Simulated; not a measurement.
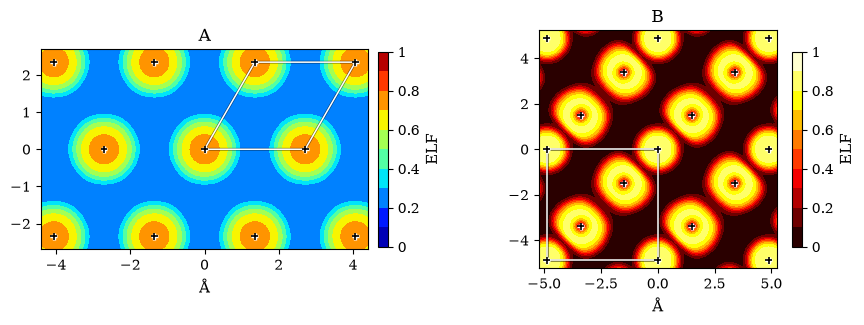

The ELF of 2 systems, each on a plane through atoms (crosses mark nuclei in the plane).

These are results of DFT PBE, scalar-relativistic, plane waves, PAW, not measurements.

System 1: HfO2, the (001) plane of the conventional cell. Space group P4₂/mnm; a cell that goes back to a database of computed crystals (as listed there, or changed since), not necessarily the ambient phase; PAW files of the earlier set (soft_1).

System 2: Rh, the (001) plane of the conventional cell. Space group P-1; a point of a scan over the structure, not its minimum; not relaxed (largest force 0.6 eV/Å); computed pressure about −4 GPa in this cell; computed without spin polarisation; PAW files of the earlier set (soft_1).

```yaml
crystal:
  lattice:
    - [-1.91505, 1.91505, 0.00000]
    - [0.00000, 1.91505, -1.91505]
    - [-8.52950, -7.25280, -7.89115]
  atoms:
    - { symbol: Rh, position: [0.19851, 0.33333, 0.90447] }
    - { symbol: Rh, position: [0.80149, 0.66667, 0.09553] }
    - { symbol: Rh, position: [0.91911, 0.00000, 0.74268] }
    - { symbol: Rh, position: [0.36030, 0.33333, 0.41911] }
    - { symbol: Rh, position: [0.63970, 0.66667, 0.58089] }
    - { symbol: Rh, position: [0.08089, 0.00000, 0.25732] }
```

Q: Match each panel to its system.

A: Panel A is system 2, Rh: the plane holds Rh. Rh–Rh (2.71 Å): the ELF is about 0.25 at the midpoint: no shared electron pair shows on this line. Panel B is system 1, HfO2: the plane holds Hf and O. Hf–O (2.11 Å): the ELF peaks at about 0.80 in the valence shell of O, 0.6 Å from its nucleus, and drops to about 0.20 between the two atoms: no shared electron pair shows on this line.

Cost: of two timed runs behind this (PBE single point; inputs of 6 atoms), the shorter took 20 s of wall time and the longer 3.6 min, on 2 threads of Arm Neoverse N1. Launch command: `dft run input.yaml --threads 2 --pin off --max-ram 4096MiB --backend cpu --events-out ev --progress --plain --runs-dir out`. The hosts were shared, and the program was a development build.
